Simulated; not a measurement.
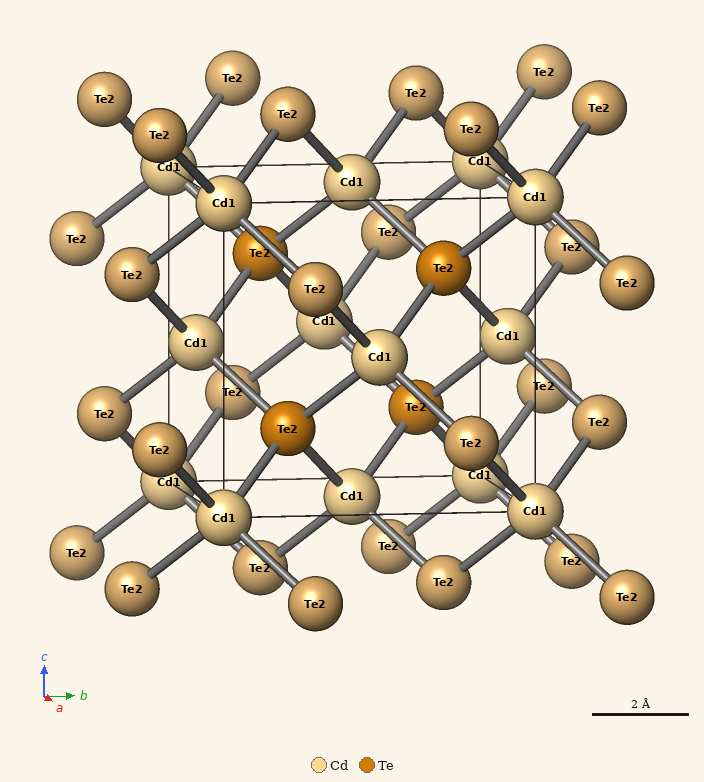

**Figure 1.** The input geometry (ball-and-stick view of the cell 4 times as large as that of the calculation, set on its symmetry axes, seen slightly off an axis; neighbours outside the cell are drawn fainter; atoms are numbered from 1 in the order of the input).

## CdTe: geometry relaxation

System: CdTe (2 atoms in the cell).
Method: DFT PBE, scalar-relativistic, plane waves, PAW, no spin polarisation.

The structure derives from a Materials Project entry. Figures and captions count atoms from 1; the log counts them from 0 in places.

The input:
```yaml
crystal:
  lattice:
    - [0.0, 3.3100202321, 3.3100202321]
    - [3.3100202321, 0.0, 3.3100202321]
    - [3.3100202321, 3.3100202321, 0.0]
  atoms:
    - { symbol: Cd, position: [0.0, 0.0, 0.0] }
    - { symbol: Te, position: [0.25, 0.25, 0.25] }
basis:
  ecutwfc: 420
kpoints:
  mp_grid: { grid: [8, 8, 8] }
hamiltonian:
  xc: pbe
scf:
  occupations: { method: gaussian, width: 0.02 }
output:
  forces: true
  stress: true
  eigenvalues: true
  write_density: true
  write_potential: true
  elf: true
  volumetric_format: npy
relax:
  adjacent_minimum: "off"
  f_tol: 0.005
  max_steps: 80
  cell: { stress_tol: 0.05 }
```

Hardware: 8 threads of Intel Xeon @ 2.50GHz (Skylake/Cascade Lake), 189 GiB of memory available, shared host.

Launch command:
```bash
dft run input.yaml --threads 8 --pin off --max-ram 14336MiB --backend cpu --events-out ev --progress --plain --runs-dir out
```

Output:
```
Engine: dft, x86_64-unknown-linux-gnu
Pseudopotentials: kind: paw
Pseudopotential: Cd, paw, valence charge 20, recommended cutoff 420 eV (normal), Cd.paw
Pseudopotential: Te, paw, valence charge 16, recommended cutoff 420 eV (normal), Te.paw
Functional definition: PBE
  parameter kappa = 0.804
  parameter beta = 0.06672455060314922
  exchange = pbe_x(kappa = kappa, mu = beta*pi^2/3)
  correlation = pbe_c(beta = beta)
Crystal: 2 atoms, lattice volume = 72.531 Å³
Basis set: ecut = 420 eV, 1411 PW (Γ), exchange–correlation on 64×64×64 points (8 copies of the dense FFT grid, shifted against one another)
Bands: 22, of which v1, the nominal top of the filled ones, is band 18 counted from 1 (17 counted from 0)
Symmetry: 24 space group operations
Space group: F-43m (ITA 216), of the structure as read, at distance tolerance 4.2e-5 Å
k-points: 29 of 512 (time reversal used)
Non-local potential: Cd, projectors of the file, l = 0: 3, l = 1: 2, l = 2: 2, l = 3: 1
Non-local potential: Te, projectors of the file, l = 0: 2, l = 1: 2, l = 2: 2, l = 3: 2
PAW form: soft (Blöchl's): semilocal exchange-correlation on the pseudo side does not see the compensation charge
PAW one-centre angular grid: Cd, 590 points (default); XC on 64 Gauss nodes
PAW one-centre angular grid: Te, 590 points (default); XC on 64 Gauss nodes
Initial density: superposition of atomic densities (neutral atoms: chi_scale 0, normalization atom), corrected by the library's trained network
Initial wavefunctions: pseudopotential atomic-orbital guess
Functional: x = pbe(κ = 0.804, μ = 0.2195149727645171), c = pbe(β = 0.06672455060314922)
SCF iter   1: F=—  HF=-15235.339411 eV  |F-HF|=—  |Δ(HF+E_count)|=         —  Δρ=1.47e-3  dr2=4.02e-3  ethr=1.77e-3  ⟨swp⟩=6.3  Hψ=3045  notcnv=0
preconditioner: auto → none  [insulator: Δε(μ)=0.557 eV  Ē_g=11.163 eV  σ=0.020 eV  W_gap=1.00  n_scr=14 (ndim 8)  ℏωp=18.5 eV  f_vac=0.207  D(μ)=0.00/eV (n_scr^D=0)  ε∞_Penn≈3.7]
SCF iter   2: F=—  HF=-15235.338571 eV  |F-HF|=—  |Δ(HF+E_count)|=   8.40e-4  Δρ=5.43e-4  dr2=2.20e-4  ethr=1.12e-5  ⟨swp⟩=2.8  Hψ=1288  notcnv=0
SCF iter   3: F=—  HF=-15235.338634 eV  |F-HF|=—  |Δ(HF+E_count)|=   6.30e-5  Δρ=1.96e-4  dr2=2.97e-5  ethr=6.12e-7  ⟨swp⟩=3.0  Hψ=1230  notcnv=0
SCF iter   4: F=—  HF=-15235.338666 eV  |F-HF|=—  |Δ(HF+E_count)|=   3.24e-5  Δρ=8.81e-5  dr2=8.13e-6  ethr=8.24e-8  ⟨swp⟩=2.5  Hψ=1032  notcnv=0
SCF iter   5: F=—  HF=-15235.338682 eV  |F-HF|=—  |Δ(HF+E_count)|=   1.54e-5  Δρ=2.47e-5  dr2=5.35e-7  ethr=2.26e-8  ⟨swp⟩=2.0  Hψ=899  notcnv=0
SCF iter   6: F=-15235.338684 eV  HF=-15235.338684 eV  |F-HF|=4.42e-8  |Δ(HF+E_count)|=   2.21e-6  Δρ=3.22e-6  dr2=9.36e-9  ethr=2.78e-10  ⟨swp⟩=11.9  Hψ=4578  notcnv=0
SCF 1 converged in 6 iterations: F = -15235.338684 eV  dr2 = 9.36e-9
  greatest PAW one-centre occupation: 1.000 electrons in one spin orbital (limit 2), on the Cd atom at site 0 (counted from 0), in its partial waves of l = 0
relax step   1: F+E_penalty+E_count = -15235.33868415 eV  Δ(F+E_penalty+E_count) = +0.000e0 eV  max|allowed force component| = 1.018e-16 eV/Å  Δτ_max = 0.0000 Å  P = -0.028 GPa  Ω = 72.531 Å³  (6 SCF iters, dr2 threshold 1.00e-7 eV, accepted)
Initial density: handed on by an earlier stage of this run
Initial wavefunctions: pseudopotential atomic-orbital guess (no wavefunctions were taken with the density)
iter 1 solved again at ethr=9.35e-8 eV; its pass at ethr=3.10e-3 eV (dr2=3.36e-5 eV) is discarded
SCF iter   1: F=—  HF=-15235.338680 eV  |F-HF|=—  |Δ(HF+E_count)|=         —  Δρ=3.12e-6  dr2=9.04e-9  ethr=9.35e-8  ⟨swp⟩=4.0  Hψ=4791  notcnv=0
eigensolver tolerance schedule: the retry pair's looser diagonalisation over-reported the residual by 3719.41 of it (diagonalisation noise at 0.13 of the residual, at the tolerance the schedule requests for it); recorded, not acted on — ethr = c·dr2/N_el stays at c = 1.0e-1
preconditioner: auto → none  [insulator: Δε(μ)=0.583 eV  Ē_g=11.149 eV  σ=0.020 eV  W_gap=1.00  n_scr=14 (ndim 8)  ℏωp=18.5 eV  f_vac=0.206  D(μ)=0.00/eV (n_scr^D=0)  ε∞_Penn≈3.8]
SCF iter   2: F=—  HF=-15235.338684 eV  |F-HF|=—  |Δ(HF+E_count)|=   3.98e-6  Δρ=1.80e-6  dr2=2.70e-9  ethr=2.51e-11  ⟨swp⟩=3.2  Hψ=1363  notcnv=0
SCF iter   3: F=—  HF=-15235.338684 eV  |F-HF|=—  |Δ(HF+E_count)|=   1.85e-8  Δρ=1.10e-6  dr2=8.51e-10  ethr=7.51e-12  ⟨swp⟩=3.0  Hψ=1351  notcnv=0
SCF iter   4: F=—  HF=-15235.338684 eV  |F-HF|=—  |Δ(HF+E_count)|=  2.04e-10  Δρ=2.19e-7  dr2=2.42e-11  ethr=2.36e-12  ⟨swp⟩=2.0  Hψ=870  notcnv=0
SCF iter   5: F=-15235.338684 eV  HF=-15235.338684 eV  |F-HF|=7.28e-12  |Δ(HF+E_count)|=  3.46e-11  Δρ=9.03e-8  dr2=4.16e-12  ethr=1.00e-12  ⟨swp⟩=6.3  Hψ=2904  notcnv=0
SCF 2 converged in 5 iterations: F = -15235.338684 eV  dr2 = 4.16e-12
relax step   2: F+E_penalty+E_count = -15235.33868416 eV  Δ(F+E_penalty+E_count) = -9.270e-9 eV  max|allowed force component| = 8.327e-17 eV/Å  Δτ_max = 0.0000 Å  P = -0.028 GPa  Ω = 72.531 Å³  stress off target by 2.77e-2 GPa  SCF on the basis re-selected at this cell (its energy is not comparable with the rows above)  (5 SCF iters)
```

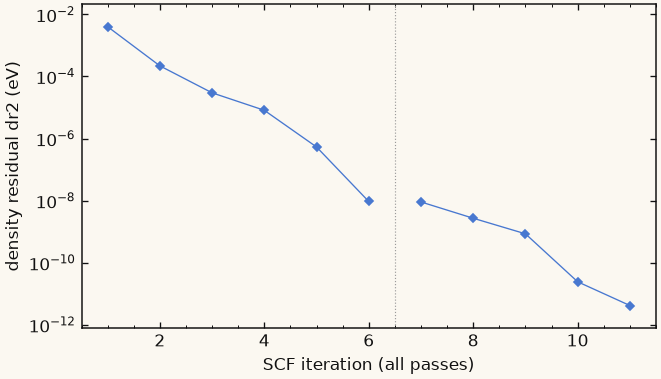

**Figure 2.** Convergence of the self-consistent field: density residual dr2 against the SCF iteration. The dotted lines part the SCF passes of the relaxation: geometry steps, rejected trials and re-solves on a re-selected basis. The passes take 6 and 5 iterations.

```
basis re-selected at this cell: Δ(F+E_penalty+E_count) = -9.270e-9 eV, ΔP = +0.000 GPa vs the last step (what re-selecting the basis moved, of the pressure what is left beyond the Pulay correction that the steps carried, after the strain that the cell walked since its last selection, with what the two solves' SCF thresholds leave and, on support functions, any second-order correction that the steps lacked; it is no measure of the basis error at this ecutwfc). This SCF's stress stands 2.77e-2 GPa from its target on what of the cell is left free (relax.cell.stress_tol is 5.00e-2 GPa) and its largest allowed force component is 8.33e-17 eV/Å (relax.f_tol is 5.00e-3 eV/Å): within both
SCF converged after 5 iterations
Free energy (F): -15235.338684 eV
Harris-Foulkes:  -15235.338684 eV  (|F-HF|=7.28e-12)
Internal energy: -15235.338684 eV  (E = F + TS)
E sigma→0 (E₀):  -15235.338684 eV
Fermi energy:    6.882987 eV
--- Per-component energies (eV) ---
  E_band       = -815.457621
  E_kinetic    = 684.537923
  E_local      = -5557.363525  (includes V_loc(G=0)·N_el)
  E_nonlocal   = -276.744074
  E_hartree    = 2789.993528
  E_xc         = -300.451025
  E_vxc        = -324.975107  (∫ρ·V_xc dr)
  E_paw        = -8746.042101  (= ΣΔE_a)
  E_vpaw       = -920.899822  (= ΣTr[D̂ρ^β])
  E_aug_tail   = -0.000161  (compensation charges beyond the density's cutoff)
  E_ewald      = -3829.269249
  E_smearing   = -0.000000  (= −TS)
  E_closure    = 0.000000  (closes the sum)
  Σ components = -15235.338684   (vs F -15235.338684, Δ=0.00e0)
--- Forces (eV/Å), atoms counted from 1 ---
  atom   1  Cd     0.00000000    -0.00000000    -0.00000000
  atom   2  Te    -0.00000000     0.00000000     0.00000000
  max |Σ_I F_I| component: 1.30e-16 eV/Å
--- Stress (GPa, compression-positive) ---
       -0.027693      -0.000000      -0.000000
       -0.000000      -0.027693       0.000000
       -0.000000       0.000000      -0.027693
  P = ⅓ Tr σ = -0.0277 GPa (-0.277 kbar)
--- Band table (eV; the first three rows and the last of 29) ---
  k-point 0: bands = ["-95.3852", "-56.4473", "-56.4473", "-56.4473", "-29.2976", "-29.2976", "-29.2976", "-29.2917", "-29.2917", "-4.2385", "-1.4883", "-1.4883", "-1.4883", "-1.2717", "-1.2717", "6.5912", "6.5912", "6.5912", "7.1741", "11.2450", "11.2450", "11.2450"]
  k-point 1: bands = ["-95.3852", "-56.4473", "-56.4473", "-56.4473", "-29.2977", "-29.2976", "-29.2976", "-29.2917", "-29.2917", "-4.1883", "-1.4792", "-1.4792", "-1.4459", "-1.2723", "-1.2723", "5.4114", "6.4717", "6.4717", "8.0706", "11.1923", "11.4382", "11.4382"]
  k-point 2: bands = ["-95.3852", "-56.4473", "-56.4473", "-56.4473", "-29.2977", "-29.2975", "-29.2975", "-29.2917", "-29.2917", "-4.0671", "-1.4587", "-1.4587", "-1.3088", "-1.2717", "-1.2717", "4.0333", "6.2155", "6.2155", "8.4717", "11.7571", "11.7571", "11.8380"]
  k-point 28: bands = ["-95.3852", "-56.4474", "-56.4474", "-56.4473", "-29.2977", "-29.2976", "-29.2972", "-29.2917", "-29.2915", "-3.7962", "-1.3873", "-1.3799", "-1.2952", "-1.2701", "-0.7875", "2.7066", "4.5156", "4.6548", "10.6218", "11.2942", "12.0794", "12.9333"]
--- Relaxed structure (1 steps of the walk, 1 accepted, 1 SCFs on fresh bases) ---
  F+E_penalty+E_count = -15235.33868416 eV   max|allowed force component| = 8.327e-17 eV/Å   (the final SCF, on the basis selected at the relaxed cell)
  cell:  # Å, volume = 72.5307 Å³
    - [0.0, 3.3100202321, 3.3100202321]
    - [3.3100202321, 0.0, 3.3100202321]
    - [3.3100202321, 3.3100202321, 0.0]
  atoms:
    - { symbol: Cd, position: [0.0, 0.0, 0.0] }
    - { symbol: Te, position: [0.25, 0.25, 0.25] }
```

Trajectory as extended XYZ (Å, eV, eV/Å), 2 frames, from step=1 to step=2:
```
2
Lattice="0.0000 3.3100 3.3100 3.3100 0.0000 3.3100 3.3100 3.3100 0.0000" Properties=species:S:1:pos:R:3:forces:R:3 step=1 energy=-15235.33868 pressure_GPa=-0.03
Cd    0.0000    0.0000    0.0000    0.0000   0.0000   0.0000
Te    1.6550    1.6550    1.6550    0.0000   0.0000   0.0000
2
Lattice="0.0000 3.3100 3.3100 3.3100 0.0000 3.3100 3.3100 3.3100 0.0000" Properties=species:S:1:pos:R:3:forces:R:3 step=2 energy=-15235.33868 pressure_GPa=-0.03
Cd    0.0000    0.0000    0.0000    0.0000   0.0000   0.0000
Te    1.6550    1.6550    1.6550    0.0000   0.0000   0.0000
```

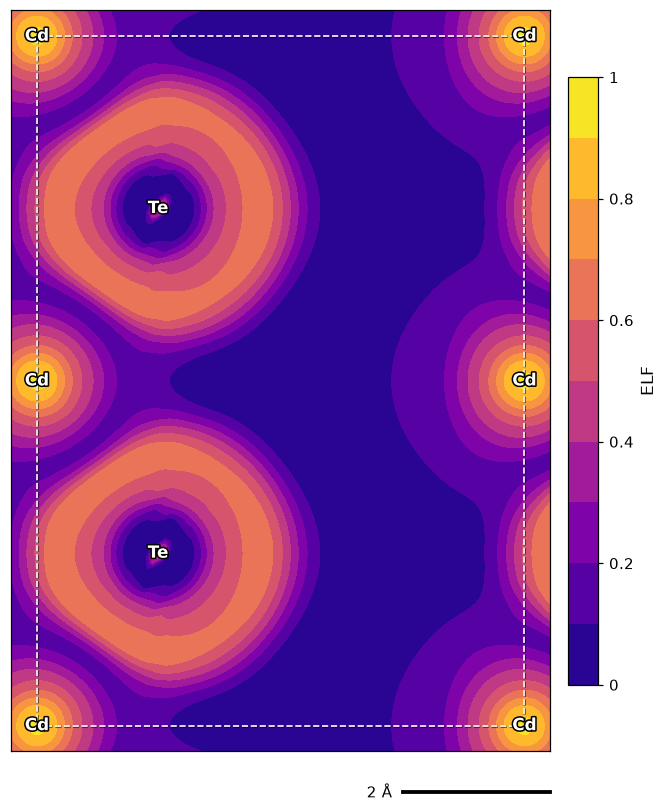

**Figure 3.** ELF on the (110) plane of the conventional cell. The section cuts through Cd and Te sites. Cd–Te (2.87 Å): the ELF peaks at about 0.70 in the valence shell of Te, 1.2 Å from its nucleus, and drops to about 0.15 between the two atoms. The strong features right at Cd lie inside the PAW spheres (semicore, d or f shells) and say nothing about bonding. The plotted fields are those of the smooth pseudo-waves, so they aren't physical inside the PAW spheres.

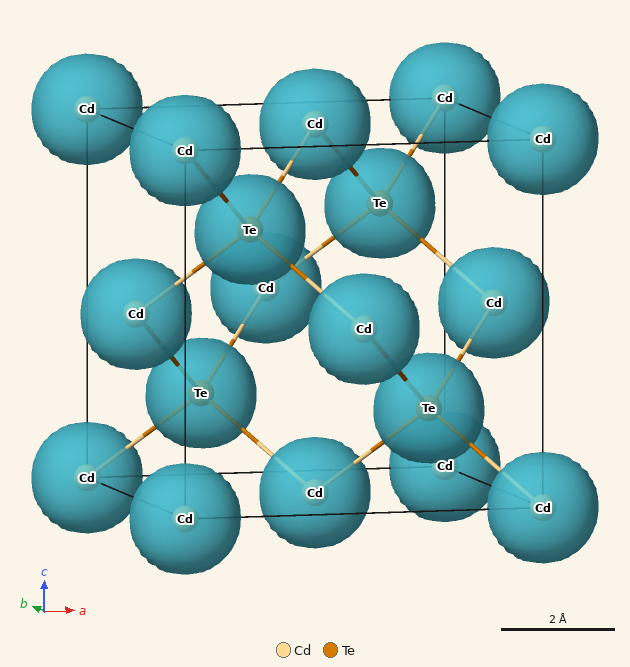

**Figure 4.** Isosurface of the valence pseudo-density at 0.6 e/Å³ (cyan), seen slightly off an axis. Sticks mark near contacts. The outline is the cell set on symmetry axes. At this value the density breaks into separate islands; it holds about 80 % of the electrons treated as valence (semicore included). It is pinched off along the Cd–Te (2.87 Å) contacts. On the grid the lowest density along these lines, outside the cores, is 0.31 e/Å³ (Cd–Te, 2.87 Å).

Key numbers:

```json
{"quantity": "outcome", "value": "converged"}
{"quantity": "space group (tolerance 0.01 Å)", "value": "F-43m (216)"}
{"quantity": "electrons treated", "value": "36"}
{"quantity": "free energy", "value": "−15235.3387 eV"}
{"quantity": "Fermi energy", "value": "6.883 eV"}
{"quantity": "gap on the k-point mesh", "value": "0.58 eV"}
{"quantity": "pressure", "value": "−0.03 GPa"}
{"quantity": "final volume", "value": "72.53 Å³"}
{"quantity": "largest force (length of the vector) at the end", "value": "under 0.001 eV/Å"}
{"quantity": "final cell", "value": "a = 4.681 Å, b = 4.681 Å, c = 4.681 Å, α = 60.00°, β = 60.00°, γ = 60.00°"}
{"quantity": "wall time", "value": "7.7 s (CPU time 21 s)"}
{"quantity": "peak memory", "value": "0.5 GiB"}
```
